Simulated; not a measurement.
CdH2O2

Space group P-3m1; the calculation finds a residual pressure of about 4 GPa at this fixed cell. The cell comes from a database of computed structures, not from a measurement.

Input

```
crystal:
  lattice:
    - [3.5155259648, 0.0, 0.0]
    - [-1.7577629824, 3.0445347931, 0.0]
    - [0.0, 0.0, 4.64297929]
  atoms:
    - { symbol: Cd, position: [0.0, 0.0, 0.0] }
    - { symbol: H, position: [0.66666667, 0.33333333, 0.55096072] }
    - { symbol: H, position: [0.33333333, 0.66666667, 0.44903928] }
    - { symbol: O, position: [0.66666667, 0.33333333, 0.759372] }
    - { symbol: O, position: [0.33333333, 0.66666667, 0.240628] }
basis:
  ecutwfc: 420
  fft_grid_basis: typed
kpoints:
  mp_grid: { grid: [9, 9, 6] }
hamiltonian:
  xc: pbe
  pseudopotentials: { kind: paw }
scf:
  occupations: { method: gaussian, width: 0.05 }
output:
  forces: true
  stress: true
  eigenvalues: true
  bader: true
  write_density: true
  volumetric_format: npy
  elf: true
```

Command:

```sh
dft run input.yaml --threads 2 --pin off --max-ram 4096MiB --backend cpu --events-out ev --progress --plain --runs-dir out
```

The picture shows the conventional cell (a = 3.52 Å, b = 3.52 Å, c = 4.64 Å, α = 90.00°, β = 90.00°, γ = 120.00°).

Level of theory: DFT PBE, scalar-relativistic, plane waves, PAW.

### Predict the deformation density (crystal less neutral atoms): where will charge gather?

H–O (0.97 Å): Δρ is +0.4 e/Å³ at the midpoint (inside or at the edge of a masked core, so read it with care). Cd–O (2.32 Å): Δρ is −0.007 e/Å³ at the midpoint, so little or no bond charge builds up halfway. Cd–Cd (3.52 Å): Δρ is −0.02 e/Å³ at the midpoint. Over the whole cell, outside the masked cores, the largest gain lies at the edge of the masked core of O, and the largest loss lies at the edge of the masked core of H. The rearranged charge, half the integral of |Δρ|, is about 0.21 e an atom. Bader charges: Cd +1.29, H +0.55 and O −1.20 e.

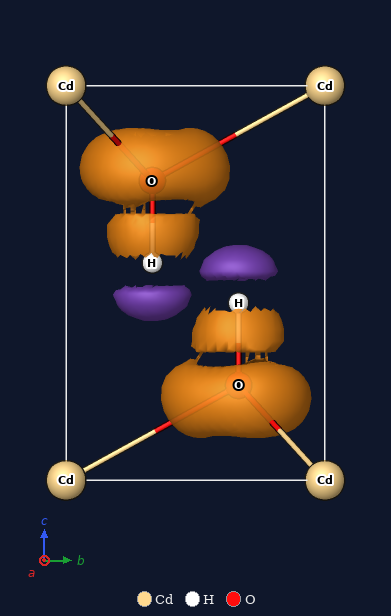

Computed deformation density: orange surfaces at +0.08 and purple ones at −0.08 e/Å³, in the conventional cell seen along the a axis (the regions close to the nuclei are left out).

Cores are masked to 0.9 Å (Cd), 0.4 Å (H) and 0.6 Å (O).

Core electrons are frozen (PAW), so the fields are smoothed inside the atomic spheres.

Timing: the run behind this (5 atoms in its input) took 78 s (wall time) on 2 threads of AMD EPYC (Zen 3), with a peak memory of 0.37 GiB. The host was shared, and the program was a development build.
